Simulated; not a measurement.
**Cs2HfI6: a trial structure relaxed**

Aim: relax Cs2HfI6 from this start, structure reported for this formula (Fm-3m, No. 225), and see where it ends.

Computed with an electronic-structure code (DFT PBE, scalar-relativistic, plane waves, PAW, unless a step's input says otherwise).

**1. The starting structure**

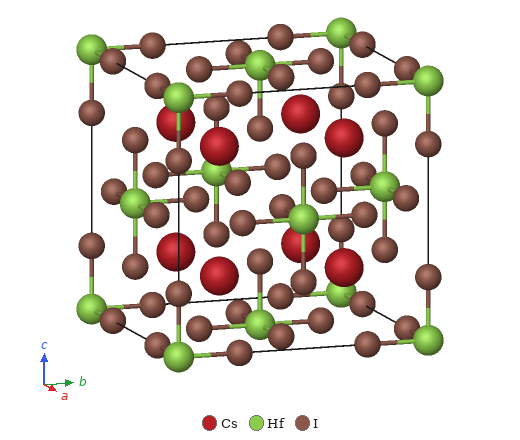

The starting structure, seen slightly off an axis (caesium red, hafnium green, iodine brown). Atoms on the faces are drawn again on the opposite ones. The cell drawn here is the conventional one.

Structure file:

```
CELL_PARAMETERS angstrom
0.00000 5.80450 5.80450
5.80450 0.00000 5.80450
5.80450 5.80450 0.00000
ATOMIC_POSITIONS crystal
Cs 0.25000 0.25000 0.25000
Cs 0.75000 0.75000 0.75000
Hf 0.00000 0.00000 0.00000
I 0.75630 0.24370 0.24370
I 0.24370 0.75630 0.24370
I 0.24370 0.75630 0.75630
I 0.75630 0.24370 0.75630
I 0.24370 0.24370 0.75630
I 0.75630 0.75630 0.24370
```

**2. Quick check of gap, pressure and forces**

Contents of input.yaml:

```yaml
crystal:
  lattice:
    - [0.0, 5.8045, 5.8045]
    - [5.8045, 0.0, 5.8045]
    - [5.8045, 5.8045, 0.0]
  atoms:
    - { symbol: Cs, position: [0.25, 0.25, 0.25] }
    - { symbol: Cs, position: [0.75, 0.75, 0.75] }
    - { symbol: Hf, position: [0.0, 0.0, 0.0] }
    - { symbol: I, position: [0.7563, 0.2437, 0.2437] }
    - { symbol: I, position: [0.2437, 0.7563, 0.2437] }
    - { symbol: I, position: [0.2437, 0.7563, 0.7563] }
    - { symbol: I, position: [0.7563, 0.2437, 0.7563] }
    - { symbol: I, position: [0.2437, 0.2437, 0.7563] }
    - { symbol: I, position: [0.7563, 0.7563, 0.2437] }
basis:
  ecutwfc: 420
kpoints:
  mp_grid: { grid: [4, 4, 4] }
hamiltonian:
  xc: pbe
scf:
  occupations: { method: gaussian, width: 0.1 }
  lower_state_search: "off"
output:
  forces: true
  stress: true
  eigenvalues: true
```

Launch:

```
> dft run input.yaml --threads 1 --pin off --max-ram 2560MiB --backend cpu --events-out ev --progress --plain --runs-dir out
```

Log, shortened:

```text
[...]
SCF converged after 7 iterations
Free energy (F): -72151.653526 eV
[...]
E sigma→0 (E₀):  -72151.653526 eV
Fermi energy:    6.165427 eV
[...]
--- Forces (eV/Å), atoms counted from 1 ---
  atom   1  Cs     0.00000000    -0.00000000     0.00000000
  atom   2  Cs     0.00000000     0.00000000     0.00000000
  atom   3  Hf     0.00000000     0.00000000    -0.00000000
  atom   4  I      0.20667218    -0.00000000    -0.00000000
  atom   5  I      0.00000000     0.20667218     0.00000000
  atom   6  I     -0.20667218     0.00000000     0.00000000
  atom   7  I      0.00000000    -0.20667218    -0.00000000
  atom   8  I     -0.00000000     0.00000000     0.20667218
[...]
--- Stress (GPa, compression-positive) ---
        1.374714      -0.000000       0.000000
        0.000000       1.374714      -0.000000
        0.000000       0.000000       1.374714
  P = ⅓ Tr σ = 1.3747 GPa (13.747 kbar)
--- Band table (eV; the first three rows and the last of 8) ---
[...]
```

It took 19 s on 1 thread of Arm Neoverse V1, shared host; peak memory 0.76 GiB.

Read-out: pressure 1.4 GPa, largest force 0.21 eV/Å, gap on this mesh 2.12 eV.

(Continued in part 2 of 3.)
